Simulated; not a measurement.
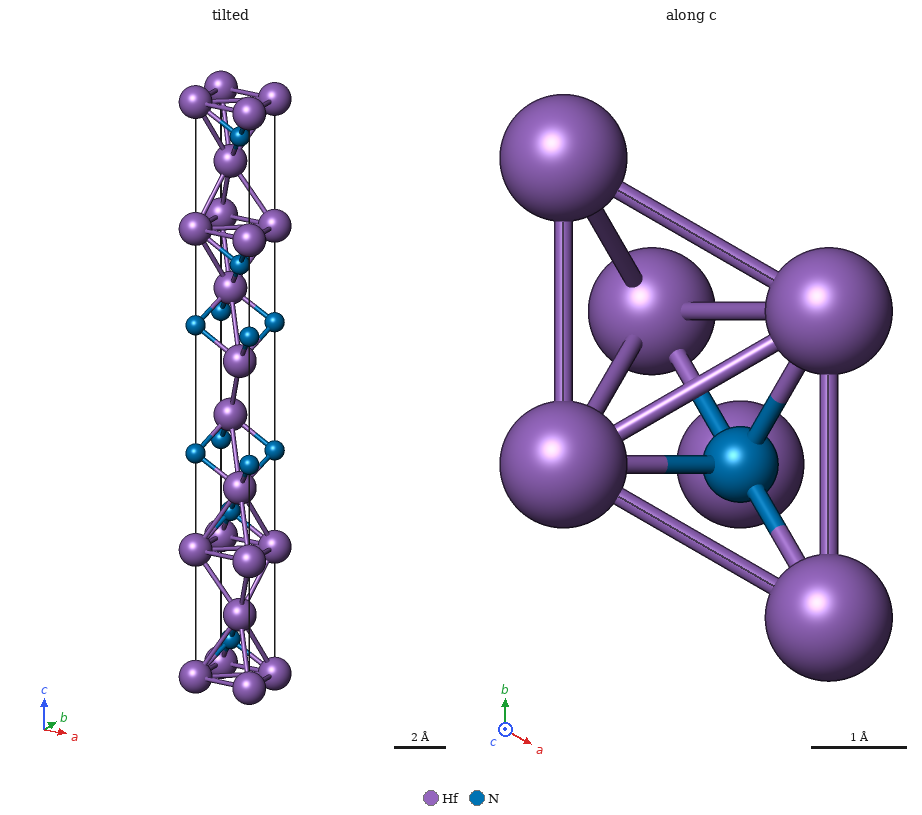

View slightly off an axis and along the c axis, drawn as a ball-and-stick model. The frame is the conventional unit cell; atoms at its boundary are shown with their periodic copies.

Hf₃N₂, space group R-3m (No. 166), a = 3.23 Å, b = 3.23 Å, c = 23.39 Å, α = 90.00°, β = 90.00°, γ = 120.00°.

All computed values are from the program, DFT PBE, scalar-relativistic, plane waves, PAW. Settings: a 420 eV plane-wave basis, k-points about 0.19 Å⁻¹ apart, Gaussian smearing of 0.1 eV, no spin polarisation.

Classify it as metallic or gapped, with the value.

Answer. No gap: in this calculation bands cross the Fermi level.

How far is the cell from zero pressure?

Answer. The computed pressure is 0.0 GPa, close to zero.

Provenance: a structure based on an entry of the Materials Project. Earlier steps of the study may have refined or changed the cell and positions. The program was used for an electronic-structure calculation on it.

A run of the PBE single point behind this (5 atoms in its input) took 13 s of wall time on one thread of AMD EPYC 9R45 (Zen 5), with a peak memory of 0.79 GiB. The host was shared with other jobs. The program was a development build.
